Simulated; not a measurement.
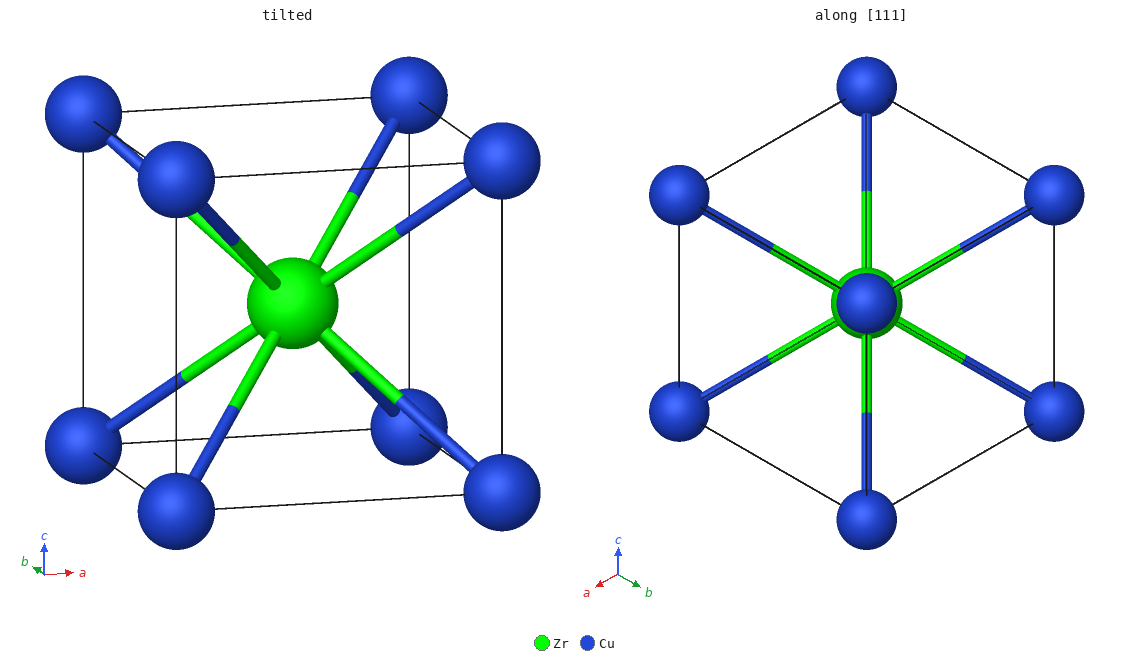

A ball-and-stick rendering, viewed slightly off an axis and along [111]. The lines enclose the conventional unit cell; boundary atoms appear with their images. Cell: a = 3.253 Å, b = 3.253 Å, c = 3.253 Å, α = 90.00°, β = 90.00°, γ = 90.00°.

Notes on the structure:

The structure is one of ZrCu. Space group Pm-3m (No. 221), lattice primitive cubic. Among the common structure types it is caesium chloride (CsCl, B2) type. It has 2 atoms to the cell (1 Zr, 1 Cu). Each Zr atom is coordinated by eight Cu in a cubic arrangement at about 2.8 Å. About every Cu there are eight Zr in a cubic arrangement at about 2.8 Å. Some metal-metal contacts may not be counted. The bonds build a three-dimensional framework.

The structure comes from a structure listed in the Materials Project. Earlier steps of the study may have refined or changed the cell and positions. It was run through an electronic-structure code as a DFT input.

The r2SCAN single point behind this (2 atoms in its input) took 8.8 s of wall time on one thread (processor not recorded). The command was `dft run input.yaml --threads 1 --pin off --max-ram 1228MiB --backend cpu --events-out ev --progress --plain --runs-dir out`. The program was a development build.
